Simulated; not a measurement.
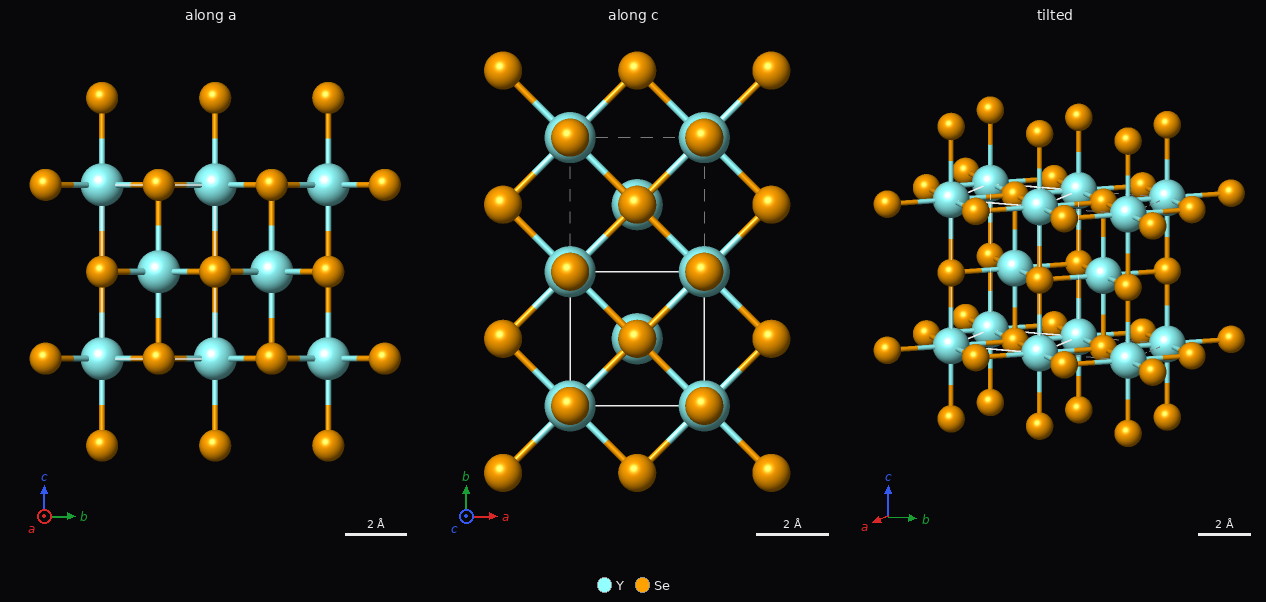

This ball-and-stick model is shown along the a axis, along the c axis and slightly off an axis. A 1×2×1 array of cells is drawn; the conventional unit cell has the solid edges. A few atoms beyond the faces are included. Cell: a = 3.741 Å, b = 3.741 Å, c = 5.750 Å, α = 90.00°, β = 90.00°, γ = 90.00°.

Caption:

Its composition is YSe. Space group I4/mmm (No. 139), lattice body-centred tetragonal. With Z = 2, the cell contains 2 Y, 2 Se. The Y atoms are each bonded to six Se in a distorted octahedral arrangement at about 2.6 to 2.9 Å. The coordination shell of Se holds six Y in a distorted octahedral arrangement at about 2.6 to 2.9 Å. The bonds build a three-dimensional framework.

Its origin is a structure as deposited in the Crystallography Open Database. The cell was then strained or its atoms displaced on purpose. It went into a calculation with the program.

At this level of theory the run's own cell isn't at rest (compressed, at 23 GPa), so its distances can differ from those at equilibrium, the more so the softer the solid.

Timing: the r2SCAN single point behind this (2 atoms in its input) took 12 s (wall time) on one thread of Intel Xeon 6975P-C (Granite Rapids), with a peak memory of 0.63 GiB. The host was shared with other jobs. The program was a development build.
